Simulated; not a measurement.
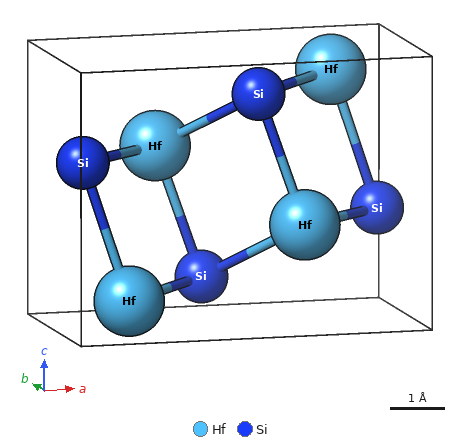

This is the input geometry for a relaxation of crystalline HfSi (set up in Pnma). The picture is a ball-and-stick view of the cell of the calculation, seen slightly off an axis.

All numbers below come from DFT PBEsol, scalar-relativistic, plane waves, PAW.

Input file:
```yaml
crystal:
  lattice:
    - [6.86239649, 0.0, 0.0]
    - [0.0, 3.76822566, 0.0]
    - [0.0, 0.0, 5.22344715]
  atoms:
    - { symbol: Hf, position: [0.67514414, 0.25, 0.3743924] }
    - { symbol: Hf, position: [0.32485586, 0.75, 0.6256076] }
    - { symbol: Hf, position: [0.82485586, 0.75, 0.8743924] }
    - { symbol: Hf, position: [0.17514414, 0.25, 0.1256076] }
    - { symbol: Si, position: [0.54312423, 0.25, 0.86087047] }
    - { symbol: Si, position: [0.45687577, 0.75, 0.13912953] }
    - { symbol: Si, position: [0.95687577, 0.75, 0.36087047] }
    - { symbol: Si, position: [0.04312423, 0.25, 0.63912953] }
basis:
  ecutwfc: 420
kpoints:
  mp_grid: { grid: [6, 10, 8] }
hamiltonian:
  xc: pbesol
scf:
  occupations: { method: gaussian, width: 0.1 }
output:
  forces: true
  stress: true
  eigenvalues: true
relax:
  adjacent_minimum: "off"
  f_tol: 0.005
  max_steps: 80
  cell: { stress_tol: 0.05 }
```

Run as
```bash
dft run input.yaml --threads 8 --pin off --max-ram 20480MiB --backend cpu --events-out ev --progress --plain --runs-dir out
```

Question: What does the optimiser find from here?

Answer: Over 2 accepted moves (5 points after the start) the energy falls by 11.7 meV per cell of the calculation. The largest force component goes from 0.061 to 0.00037 eV/Å. The pressure goes from −1.96 to 0.00 GPa. The line search rejected the trial steps at points 1, 3 of the run, counted from 0. At 1 point the geometry stayed and the basis and grid were re-selected for the new cell (energy shift of 0.4 meV per cell of the calculation at most each time). The largest moves relative to the cell, 0.005 Å, are those of 8 atoms (Hf1, Hf2, Hf3, Hf4 and others). Hf1 goes along [1 0 −2]. By element the largest moves are Hf 0.005 Å, Si 0.005 Å. Cell: a 6.862 → 6.822 Å (−0.6 %), b 3.768 → 3.760 Å (−0.2 %), c 5.223 → 5.202 Å (−0.4 %). Volume −1.2 %. Among the contacts that change: Hf1–Hf3 3.380 → 3.366 Å, Hf1–Si8 2.879 → 2.865 Å, Hf1–Si5 2.698 → 2.686 Å, Hf1–Si5 (another image) 2.831 → 2.821 Å. The space group stays Pnma (No. 62).

Step by step:

```
step  E − E(0), meV/atom  largest force component, eV/Å  pressure, GPa  volume, Å³/atom                      note
   0                0.00                         0.0612          -1.96           16.884                          
   1                0.87                         0.0683           2.65           16.414                  rejected
   2               -1.51                         0.0066          -0.05           16.681                          
   3               -1.51                         0.0085           0.01           16.673                  rejected
   4               -1.51                         0.0004           0.00           16.676                          
   5               -1.46                         0.0004           0.00           16.676  same geometry, new basis
```

Time and hardware: the PBEsol cell relaxation behind this (8 atoms in its input) took 17 s (wall time) on 8 threads of AMD EPYC 9R45 (Zen 5), with a peak memory of 1.4 GiB. The host was shared, and the program was a development build.
